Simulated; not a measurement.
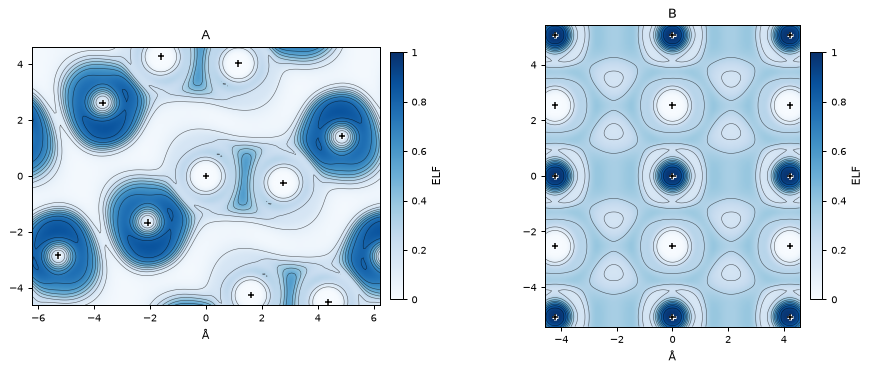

The ELF of 2 systems, each on a plane through atoms (crosses mark nuclei in the plane).

All numbers below come from DFT PBEsol, scalar-relativistic, plane waves, PAW.

System 1: Co$_{3}$Sn$_{2}$, the (010) plane of the conventional cell. Space group P-6m2; a cell that goes back to a database of computed crystals (as listed there, or changed since), not necessarily the ambient phase; computed pressure about −8 GPa in this cell; computed without spin polarisation.

```cif
data_structure
_symmetry_space_group_name_H-M 'P 1'
_symmetry_Int_Tables_number 1
_cell_length_a 4.2230
_cell_length_b 4.2230
_cell_length_c 5.0669
_cell_angle_alpha 90.000
_cell_angle_beta 90.000
_cell_angle_gamma 120.000
_cell_volume 78.25
loop_
_atom_site_label
_atom_site_type_symbol
_atom_site_fract_x
_atom_site_fract_y
_atom_site_fract_z
_atom_site_occupancy
Co1 Co 0.00000 0.00000 0.74636 1
Co2 Co 0.00000 0.00000 0.25364 1
Co3 Co 0.66667 0.33333 0.00000 1
Sn1 Sn 0.66667 0.33333 0.50000 1
Sn2 Sn 0.33333 0.66667 0.00000 1
```

System 2: InSe, the (010) plane of the conventional cell. Space group C2/m.

```
In Se
1.0
    11.74985    0.00000   -0.01059
     0.00000    4.11055    0.00000
    -1.60512    0.00000    4.27209
In Se
4 4
Cartesian
  4.4865 2.0553 0.1200
  10.3614 0.0000 0.1147
  -0.2167 0.0000 4.1468
  5.6583 2.0553 4.1415
  0.7947 2.0553 2.7218
  6.6696 0.0000 2.7165
  3.4751 0.0000 1.5450
  9.3500 2.0553 1.5397
```

Which map belongs to which system?

Panel A is system 2, InSe: the plane holds In and Se. In–Se (2.67 Å): the ELF is about 0.50 at the midpoint. Panel B is system 1, Co$_{3}$Sn$_{2}$: the plane holds Co and Sn. Co–Sn (2.53 Å): the ELF is about 0.35 at the midpoint.

Wall-clock times: PBEsol single point (5 atoms), 51 s on one thread of Arm Neoverse V2; PBEsol cell relaxation (4 atoms), 2.7 min on one thread of AMD EPYC 7R43 (Zen 3). Launch command of the longer: `dft run input.yaml --threads 1 --pin off --max-ram 4096MiB --backend cpu --events-out ev --progress --plain --runs-dir out`. Each time covers all that its run computed. The hosts were shared, so the times are rough. The program was a development build.
